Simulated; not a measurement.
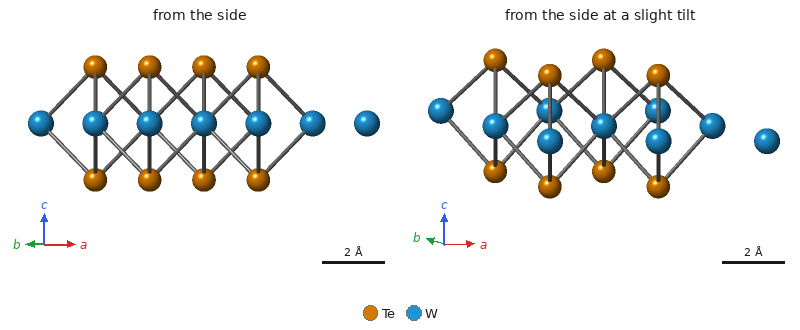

A ball-and-stick picture of a periodic sheet, seen from the side and from the side at a slight tilt. The surface normal points up in side views; the vacuum is left out. 2×2 cells are drawn in the plane, with atoms at the edges repeated.

The cell holds 2 Te, 1 W.

Question: Give the termination of both faces.

Answer: The top face ends in Te, the bottom face in Te. The two faces are alike.

Question: How far does the slab extend along the normal?

Answer: About 3.6 Å from the lowest to the highest atom.

Question: How are the atomic planes stacked?

Answer: Three planes: Te / W / Te.

Question: How do the atoms link up?

Answer: Around each Te lie three W in a trigonal pyramidal arrangement at about 2.7 Å. The W atoms are each bonded to six Te in a trigonal prismatic arrangement at about 2.7 Å. Not all metal-metal contacts are counted. The bonds build Te2W layers parallel to the surface.

The initial geometry was a structure listed in the Materials Project. It was relaxed at fixed volume with the program, DFT PBE+D3(BJ), scalar-relativistic, plane waves, PAW.

Time and hardware: the PBE+D3(BJ) fixed-volume relaxation behind this (3 atoms in its input) took 81 s on one thread of Intel Xeon Platinum 8375C (Ice Lake). The command was `dft run input.yaml --threads 1 --pin off --max-ram 2560MiB --backend cpu --events-out ev --progress --plain --runs-dir out`. The host was shared with other jobs. The program was a development build.
